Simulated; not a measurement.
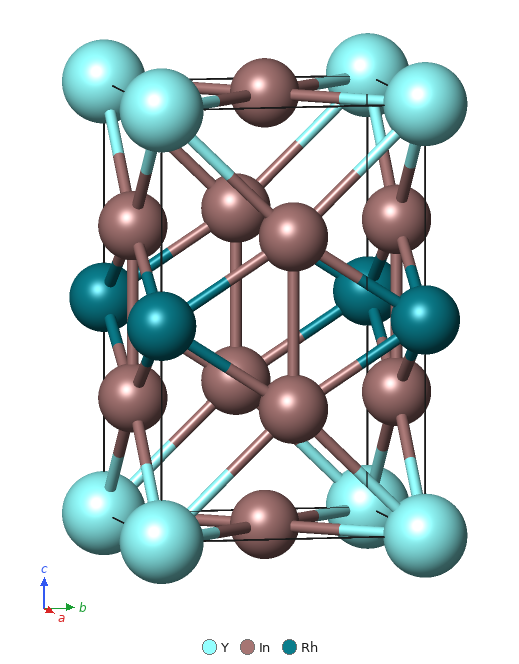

Shown here is a ball-and-stick view of the crystal, taken slightly off an axis. The wireframe shows the simulation cell.

Input for the calculation:
```yaml
crystal:
  lattice:
    - [4.5910828495, 0.0, 0.0]
    - [0.0, 4.5910828495, 0.0]
    - [0.0, 0.0, 7.3842557781]
  atoms:
    - { symbol: "Y", position: [0.0, 0.0, 0.0] }
    - { symbol: In, position: [0.0, 0.5, 0.3005117466] }
    - { symbol: In, position: [0.0, 0.5, 0.6994882534] }
    - { symbol: In, position: [0.5, 0.0, 0.3005117466] }
    - { symbol: In, position: [0.5, 0.0, 0.6994882534] }
    - { symbol: In, position: [0.5, 0.5, 0.0] }
    - { symbol: Rh, position: [0.0, 0.0, 0.5] }
basis:
  ecutwfc: 420
kpoints:
  mp_grid: { grid: [8, 8, 6] }
  band_path:
    path:
      - [[0.0, 0.0, 0.0], [0.0, 0.5, 0.0], [0.5, 0.5, 0.0], [0.0, 0.0, 0.0], [0.0, 0.0, 0.5], [0.0, 0.5, 0.5], [0.5, 0.5, 0.5], [0.0, 0.0, 0.5]]
      - [[0.0, 0.5, 0.0], [0.0, 0.5, 0.5]]
      - [[0.5, 0.5, 0.0], [0.5, 0.5, 0.5]]
    npoints: 14
hamiltonian:
  xc: pbesol
scf:
  occupations: { method: gaussian, width: 0.1 }
  n_extra_bands: 17
output:
  forces: true
  stress: true
  eigenvalues: true
  populations: true
  dos: { projected: true, de: 0.02, nscf_kmesh: { grid: [12, 12, 9] } }
  bader: true
  write_density: true
  write_potential: true
  elf: true
  volumetric_format: npy
```
Run as:
```sh
dft run input.yaml --threads 2 --pin off --max-ram 5120MiB --backend cpu --events-out ev --progress --plain --runs-dir out
```

Results below were computed with DFT PBEsol, scalar-relativistic, plane waves, PAW; the settings were a 420 eV plane-wave basis, k-grid 8×8×6, Gaussian smearing of 0.1 eV, no spin polarisation.

What net charge does each kind of atom have (Bader)?

Y +1.33 e; In -0.47 to +0.02 e; Rh -0.94 e.

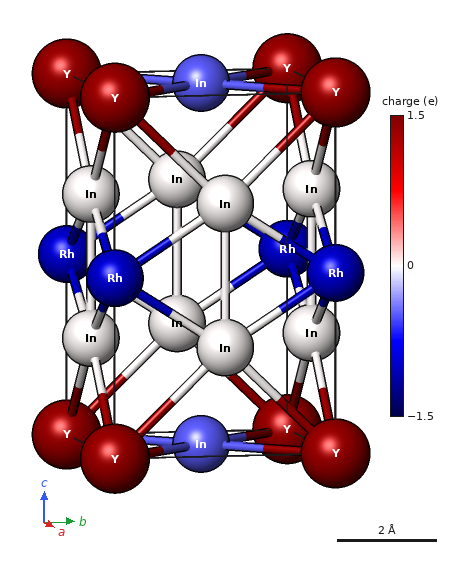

The atoms coloured by those charges.

It goes back to a structure listed in the Materials Project. Earlier steps of the study, as a rule a relaxation of our own, may have changed the cell and positions, so they can lie some per cent off the listed ones. It went into a calculation with the program.

Timing: a run of the PBEsol single point behind this (7 atoms in its input) took 41 s of wall time on 2 threads of AMD EPYC 9R45 (Zen 5), with a peak memory of 1.1 GiB. The host was shared with other jobs. The program was a development build.
